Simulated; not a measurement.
# Two runs on TiO2

System: TiO2 (Imma, 12 atoms in the cell).
Method of run 1: Kohn-Sham DFT of a periodic cell, PBE, built-in PAW, no spin polarisation.

The structure derives from a Materials Project entry. Text and figures count atoms from 1; the logs count them from 0 in places.

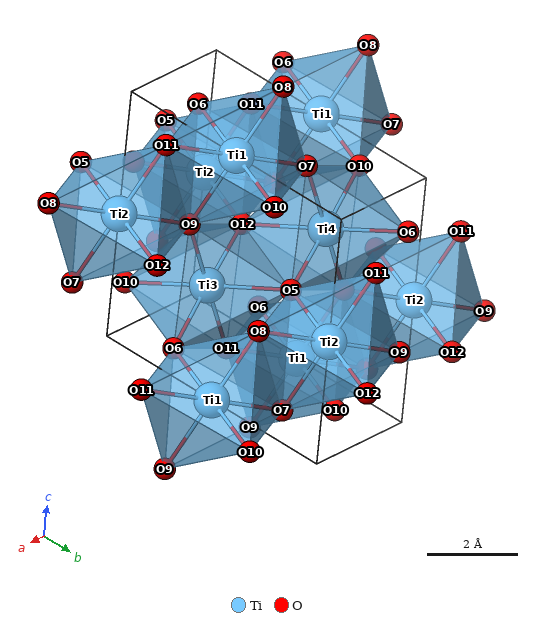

**Figure 1.** The input geometry (polyhedral view of the cell of the calculation, seen slightly off an axis; polyhedra are completed across the faces of the cell; atoms are numbered from 1 in the order of the input). An atom can appear more than once, as a periodic image.

## The input, run 1
```yaml
crystal:
  lattice:
    - [-2.97316, 3.287369, 3.287402]
    - [2.97316, -3.287369, 3.287402]
    - [2.97316, 3.287369, -3.287402]
  atoms:
    - { symbol: Ti, position: [0.0, 0.5, 0.0] }
    - { symbol: Ti, position: [0.0, 0.0, 0.5] }
    - { symbol: Ti, position: [0.495245, 0.245245, 0.25] }
    - { symbol: Ti, position: [0.504755, 0.754755, 0.75] }
    - { symbol: O, position: [0.695081, 0.69523, 0.500149] }
    - { symbol: O, position: [0.695081, 0.194932, 0.999851] }
    - { symbol: O, position: [0.804516, 0.749617, 0.054899] }
    - { symbol: O, position: [0.194718, 0.749617, 0.445101] }
    - { symbol: O, position: [0.805282, 0.250383, 0.554899] }
    - { symbol: O, position: [0.304919, 0.805068, 0.000149] }
    - { symbol: O, position: [0.195484, 0.250383, 0.945101] }
    - { symbol: O, position: [0.304919, 0.30477, 0.499851] }
hamiltonian:
  xc: pbe
  pseudopotentials: { kind: paw }
kpoints:
  mp_grid: { grid: [6, 6, 6] }
scf:
  occupations: { method: fermi_dirac, width: 0.05 }
output:
  forces: true
  stress: true
  eigenvalues: true
relax:
  f_tol: 0.01
  max_steps: 40
  cell: { stress_tol: 0.05 }
```

Launched with:
```bash
dft run input.yaml --threads 4 --pin off --max-ram 11264MiB --backend cpu --events-out ev --progress --plain --runs-dir out
```

Hardware: 4 threads of Arm Neoverse V2, 24 GiB of memory available, shared host.

## Output, shortened to warnings, some set-up lines, iterations and results (run 1)
```
Basis set: ecut = 420 eV, 2497 PW (Γ), exchange–correlation on 80×80×80 points (8 copies of the dense FFT grid, shifted against one another)
Symmetry: 8 space group operations
k-points: 46 of 216
Initial density: superposition of atomic densities (neutral atoms: chi_scale 0, normalization atom), corrected by the library's trained network
[...]
SCF iter   1: F=—  HF=-14554.604100 eV  |F-HF|=—  |Δ(HF+E_count)|=         —  Δρ=2.26e-3  dr2=4.26e-3  ethr=1.77e-3  ⟨swp⟩=5.0  Hψ=10417  notcnv=0
SCF iter   2: F=—  HF=-14554.605447 eV  |F-HF|=—  |Δ(HF+E_count)|=   1.35e-3  Δρ=1.41e-3  dr2=1.43e-3  ethr=4.44e-6  ⟨swp⟩=2.0  Hψ=4269  notcnv=0
SCF iter   3: F=—  HF=-14554.605821 eV  |F-HF|=—  |Δ(HF+E_count)|=   3.75e-4  Δρ=6.83e-4  dr2=2.91e-4  ethr=1.49e-6  ⟨swp⟩=2.0  Hψ=3629  notcnv=0
SCF iter   4: F=—  HF=-14554.606185 eV  |F-HF|=—  |Δ(HF+E_count)|=   3.63e-4  Δρ=2.37e-4  dr2=4.72e-5  ethr=3.03e-7  ⟨swp⟩=2.5  Hψ=4537  notcnv=0
SCF iter   5: F=—  HF=-14554.606244 eV  |F-HF|=—  |Δ(HF+E_count)|=   5.92e-5  Δρ=5.32e-5  dr2=3.62e-6  ethr=4.92e-8  ⟨swp⟩=2.0  Hψ=3762  notcnv=0
[... 51 lines ...]
SCF iter   4: F=—  HF=-14554.610434 eV  |F-HF|=—  |Δ(HF+E_count)|=  5.95e-10  Δρ=6.38e-7  dr2=6.11e-10  ethr=1.70e-12  ⟨swp⟩=1.1  Hψ=2772  notcnv=0
SCF iter   5: F=—  HF=-14554.610434 eV  |F-HF|=—  |Δ(HF+E_count)|=  1.75e-10  Δρ=5.04e-7  dr2=2.06e-10  ethr=1.00e-12  ⟨swp⟩=2.0  Hψ=3857  notcnv=0
SCF iter   6: F=-14554.610434 eV  HF=-14554.610434 eV  |F-HF|=3.46e-11  |Δ(HF+E_count)|=  9.09e-12  Δρ=3.04e-7  dr2=6.73e-11  ethr=1.00e-12  ⟨swp⟩=4.3  Hψ=8136  notcnv=0
SCF 7 converged in 6 iterations: F = -14554.610434 eV  dr2 = 6.73e-11
relax step   7: F+E_penalty+E_count = -14554.61043431 eV  Δ(F+E_penalty+E_count) = +1.909e-5 eV  max|allowed force component| = 3.270e-4 eV/Å  Δτ_max = 0.0000 Å  P = -0.001 …
basis re-selected at this cell: Δ(F+E_penalty+E_count) = +1.909e-5 eV, ΔP = -0.001 GPa vs the last step (what re-selecting the basis moved, of the pressure what is left beyond the Pulay correction that the steps carried, after the strain that the cell walked since its last selection, with what the …
SCF converged after 6 iterations
Free energy (F): -14554.610434 eV
Harris-Foulkes:  -14554.610434 eV  (|F-HF|=3.46e-11)
Internal energy: -14554.610434 eV  (E = F + TS)
E sigma→0 (E₀):  -14554.610434 eV
Fermi energy:    9.664952 eV
--- Per-component energies (eV) ---
  E_band       = -813.827598
  E_kinetic    = 2488.061791
  E_local      = -6261.176359  (includes V_loc(G=0)·N_el)
  E_nonlocal   = 392.522013
  E_hartree    = 2381.521427
  E_xc         = -984.197060
  E_vxc        = -1246.340394  (∫ρ·V_xc dr)
  E_paw        = -5442.904952  (= ΣΔE_a)
  E_vpaw       = -949.957751  (= ΣTr[D̂ρ^β])
  E_aug_tail   = 0.020486  (compensation charges beyond the density's cutoff)
  E_ewald      = -7128.457780
  E_smearing   = -0.000000  (= −TS)
  E_closure    = 0.000000  (closes the sum)
  Σ components = -14554.610434   (vs F -14554.610434, Δ=0.00e0)
--- Forces (eV/Å), atoms counted from 1 ---
  atom   1  Ti     0.00000000     0.00000000    -0.00000000
  atom   2  Ti    -0.00000000     0.00000000    -0.00000000
  atom   3  Ti    -0.00000000     0.00000000     0.00032698
  atom   4  Ti     0.00000000     0.00000000    -0.00032698
  atom   5  O      0.00003411    -0.00000000     0.00008123
  atom   6  O     -0.00003411    -0.00000000     0.00008123
  atom   7  O     -0.00000000    -0.00009241     0.00006082
  atom   8  O      0.00000000     0.00009241     0.00006082
  atom   9  O     -0.00000000    -0.00009241    -0.00006082
  atom  10  O      0.00003411    -0.00000000    -0.00008123
  atom  11  O      0.00000000     0.00009241    -0.00006082
  atom  12  O     -0.00003411    -0.00000000    -0.00008123
  max |Σ_I F_I| component: 5.20e-18 eV/Å
--- Stress (GPa, compression-positive) ---
       -0.002102       0.000000       0.000000
        0.000000      -0.004719      -0.000000
        0.000000      -0.000000       0.002984
  P = ⅓ Tr σ = -0.0013 GPa (-0.013 kbar)
--- Relaxed structure (5 steps of the walk, 5 accepted, 2 SCFs on fresh bases) ---
[...]
```

Run 2 used a changed input.

## The two runs side by side

| quantity | run 1 | run 2 |
| --- | --- | --- |
| outcome | converged | converged |
| free energy per atom (eV) | −1212.8842 | −1215.4297 |
| gap on the mesh (eV) | 1.86 | 2.22 |
| pressure (GPa) | 0.00 | 0.00 |
| volume per atom (Å³) | 10.65 | 10.40 |
| largest force (eV/Å) | 0.000 | 0.000 |
| SCF iterations | 47 | 49 |
| irreducible k-points | 46 | 46 |
| wall time (shared host) | 44 s | 90 s |

What was changed in the input?

The change (lines with − go, lines with + come):
```diff
-  xc: pbe
+  xc: r2scan
```

The total energies belong to different methods, so their difference says nothing on which is more stable or more accurate. The gap on the mesh goes from 1.86 to 2.22 eV. The volume per atom goes from 10.65 to 10.40 Å³. The functional changes from PBE to r2SCAN. The SCF takes 49 iterations over all geometry steps against 47. The default cutoff goes from 420 to 500 eV with the change. On the same kind of shared host run 2 took about 2.1 times as long.

## Output, shortened to warnings, some set-up lines, iterations and results (run 2)
```
Basis set: ecut = 500 eV, 3215 PW (Γ), exchange–correlation on 180×180×180 points (64 copies of the dense FFT grid, shifted against one another)
Symmetry: 8 space group operations
k-points: 46 of 216
Initial density: superposition of atomic densities (neutral atoms: chi_scale 0, normalization atom), corrected by the library's trained network
[...]
SCF iter   1: F=—  HF=-14585.073501 eV  |F-HF|=—  |Δ(HF+E_count)|=         —  Δρ=2.78e-2  dr2=1.18e0  dr2_τ=7.36e-1  ethr=1.77e-3  ⟨swp⟩=5.0  Hψ=10517  notcnv=0
SCF iter   2: F=—  HF=-14585.093865 eV  |F-HF|=—  |Δ(HF+E_count)|=   2.04e-2  Δρ=1.31e-2  dr2=1.15e-1  dr2_τ=6.37e-2  ethr=1.23e-3  ⟨swp⟩=3.2  Hψ=5707  notcnv=0  defer=239
SCF iter   3: F=—  HF=-14585.078737 eV  |F-HF|=—  |Δ(HF+E_count)|=   1.51e-2  Δρ=4.09e-3  dr2=1.37e-2  dr2_τ=1.11e-3  ethr=1.20e-4  ⟨swp⟩=2.0  Hψ=4308  notcnv=0  defer=239
SCF iter   4: F=—  HF=-14585.077994 eV  |F-HF|=—  |Δ(HF+E_count)|=   7.42e-4  Δρ=1.25e-3  dr2=1.09e-3  dr2_τ=2.40e-4  ethr=1.43e-5  ⟨swp⟩=2.0  Hψ=3934  notcnv=0  defer=239
SCF iter   5: F=—  HF=-14585.078121 eV  |F-HF|=—  |Δ(HF+E_count)|=   1.27e-4  Δρ=2.02e-4  dr2=6.70e-5  dr2_τ=3.66e-6  ethr=1.13e-6  ⟨swp⟩=2.0  Hψ=3603  notcnv=0  defer=239
[... 55 lines ...]
SCF iter   2: F=—  HF=-14585.155919 eV  |F-HF|=—  |Δ(HF+E_count)|=   7.37e-7  Δρ=7.15e-7  dr2=7.44e-10  dr2_τ=5.33e-11  ethr=1.20e-12  ⟨swp⟩=3.1  Hψ=6151  notcnv=0
SCF iter   3: F=—  HF=-14585.155919 eV  |F-HF|=—  |Δ(HF+E_count)|=  7.64e-11  Δρ=4.21e-7  dr2=2.67e-10  dr2_τ=1.50e-11  ethr=1.00e-12  ⟨swp⟩=1.8  Hψ=2825  notcnv=0
SCF iter   4: F=-14585.155919 eV  HF=-14585.155919 eV  |F-HF|=6.00e-11  |Δ(HF+E_count)|=  4.00e-11  Δρ=2.80e-7  dr2=7.08e-11  dr2_τ=1.35e-11  ethr=1.00e-12  ⟨swp⟩=3.2  …
SCF 8 converged in 4 iterations: F = -14585.155919 eV  dr2 = 7.08e-11
relax step   8: F+E_penalty+E_count = -14585.15591903 eV  Δ(F+E_penalty+E_count) = -4.062e-7 eV  max|allowed force component| = 1.500e-4 eV/Å  Δτ_max = 0.0000 Å  P = -0.000 …
basis re-selected at this cell: Δ(F+E_penalty+E_count) = -4.062e-7 eV, ΔP = -0.000 GPa vs the last step (what re-selecting the basis moved, of the pressure what is left beyond the Pulay correction that the steps carried, after the strain that the cell walked since its last selection, with what the …
SCF converged after 4 iterations
Free energy (F): -14585.155919 eV
Harris-Foulkes:  -14585.155919 eV  (|F-HF|=6.00e-11)
Internal energy: -14585.155919 eV  (E = F + TS)
E sigma→0 (E₀):  -14585.155919 eV
Fermi energy:    9.890656 eV
--- Per-component energies (eV) ---
  E_band       = -881.646201
  E_kinetic    = 2502.268030
  E_local      = -6157.966835  (includes V_loc(G=0)·N_el)
  E_nonlocal   = 383.529171
  E_hartree    = 2340.736714
  E_xc         = -965.873334
  E_vxc        = -1386.536291  (∫ρ·V_xc dr)
  E_paw        = -5494.612531  (= ΣΔE_a)
  E_vpaw       = -995.612641  (= ΣTr[D̂ρ^β])
  E_aug_tail   = 0.009520  (compensation charges beyond the density's cutoff)
  E_vtau       = 91.189342  (kinetic-family band-sum trace: ∫τ·v_τ [+ j·A + Jᵃ·Aᵃ] dr)
  E_ewald      = -7191.977299
  E_core_change = -1.269356  (= ΣΔE_core)
  E_smearing   = -0.000000  (= −TS)
  E_closure    = -0.000000  (closes the sum)
  Σ components = -14585.155919   (vs F -14585.155919, Δ=0.00e0)
--- Forces (eV/Å), atoms counted from 1 ---
  atom   1  Ti     0.00000000     0.00000000     0.00000000
  atom   2  Ti     0.00000000     0.00000000     0.00000000
  atom   3  Ti     0.00000000     0.00000000    -0.00000205
  atom   4  Ti     0.00000000     0.00000000     0.00000205
  atom   5  O     -0.00002410     0.00000000     0.00014999
  atom   6  O      0.00002410     0.00000000     0.00014999
  atom   7  O      0.00000000     0.00009917    -0.00010802
  atom   8  O      0.00000000    -0.00009917    -0.00010802
  atom   9  O      0.00000000     0.00009917     0.00010802
  atom  10  O     -0.00002410     0.00000000    -0.00014999
  atom  11  O      0.00000000    -0.00009917     0.00010802
  atom  12  O      0.00002410     0.00000000    -0.00014999
  max |Σ_I F_I| component: 2.71e-20 eV/Å
--- Stress (GPa, compression-positive) ---
        0.002124       0.000000       0.000000
        0.000000      -0.000385       0.000000
        0.000000       0.000000      -0.001979
  P = ⅓ Tr σ = -0.0001 GPa (-0.001 kbar)
[...]
```
